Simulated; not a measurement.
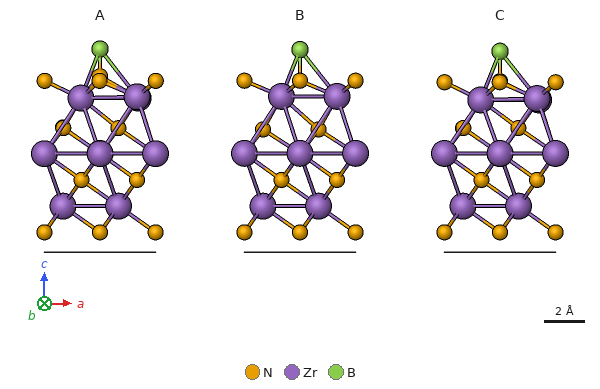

3 geometries from one constrained relaxation of a slab of composition Zr₁₂BN₁₆ (cut from the Fm-3m phase), in shuffled order. The picture is a ball-and-stick view of the cell of the calculation, outlined in the plane, without the vacuum (origin shifted), seen along the b axis.

Case: B put at a top N site. The slab is the (1 1 1) face of ZrN with B on it. 12 atoms are held fixed.

Level of theory: DFT PBE+D3(BJ), scalar-relativistic, plane waves, PAW. (plane-wave cutoff 420 eV; k-point mesh 6 × 6 × 1; occupations gaussian; smearing width 0.1 eV; no spin polarisation; dipole correction; atoms relaxed in a fixed cell; force threshold 0.03 eV/Å; at most 70 steps)

Q: Put them in the order of the run, from the start to the converged end.

A: B, C, A. They are steps 0, 1, 7, at +1.397 eV per cell of the calculation, +0.571 eV per cell of the calculation relative to the last. The atom that moves furthest is an N atom (0.22 Å along the normal (+c)). Largest moves by element: N 0.22 Å, Zr 0.10 Å, B 0.03 Å. The cell stays as it was. Among the contacts that change: B–N 1.560 → 1.366 Å, N–Zr 2.022 → 2.206 Å, N–Zr 2.493 → 2.334 Å, B–Zr 2.997 → 3.118 Å. Bond angles that change, for instance: Zr–N–Zr 105.7° → 97.5°, Zr–N–B 113.0° → 119.8°, Zr–N–Zr 80.6° → 86.8°. Over 6 accepted moves (7 points after the start) the energy falls by 1.397 eV per cell of the calculation. The largest force component left free by the constraints goes from 5.9 to 0.0045 eV/Å. The line search rejected the trial step at point 5 of the run, counted from 0. The run took 3.9 min on 4 threads of Intel(R) Xeon(R) Platinum 8259CL CPU @ 2.50GHz (Skylake/Cascade Lake) (shared host), peak memory 3.1 GiB.

Limits of the set-up: the cell has an odd number of electrons but was run without spin polarisation; the periodic images lie only 6.4 Å apart, so the values are limited by the cell's size.
